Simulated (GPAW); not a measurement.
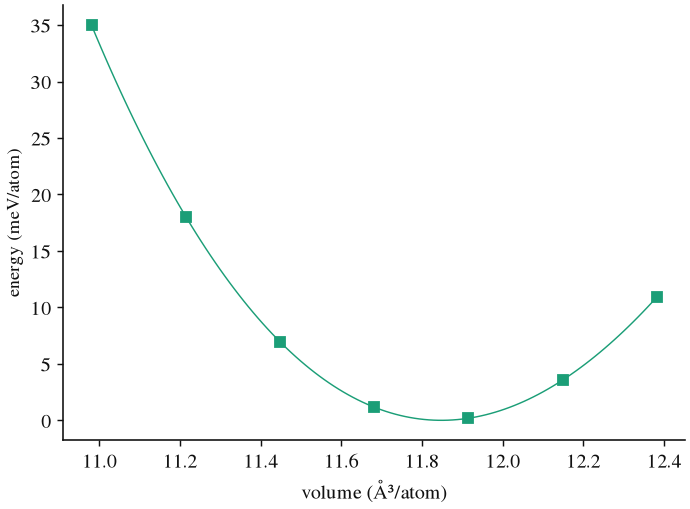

The picture above shows the energy against volume.

Computed with GPAW 26.7.0: PAW DFT in plane waves, on a grid or in atomic orbitals, no spin polarisation; energies at scaled volumes of the given cell, shape and fractions fixed, counted from the fit's minimum, third-order Birch-Murnaghan fit. Level: BLYP with D3.

### For which of these solids was it computed?
A. BP, F-43m (No. 216)
B. ZnS, F-43m (No. 216)
C. KI, Fm-3m (No. 225)

A, BP: energy from 0.17 meV/atom to 34.99 meV/atom, V0 11.85 Å³/atom, B0 156 GPa. The others give: KI, energy from 0.03 meV/atom to 17.68 meV/atom, V0 46.05 Å³/atom, B0 9.8 GPa; ZnS, energy from 0.23 meV/atom to 19.82 meV/atom, V0 19.59 Å³/atom, B0 80.9 GPa.

Timing: 3 timed runs behind this (BLYP+D3 equation of state; inputs of 2 atoms) needed 66 to 88 s of wall time each, on one thread of Arm Neoverse V1. The hosts were shared with other jobs, which can slow a run.
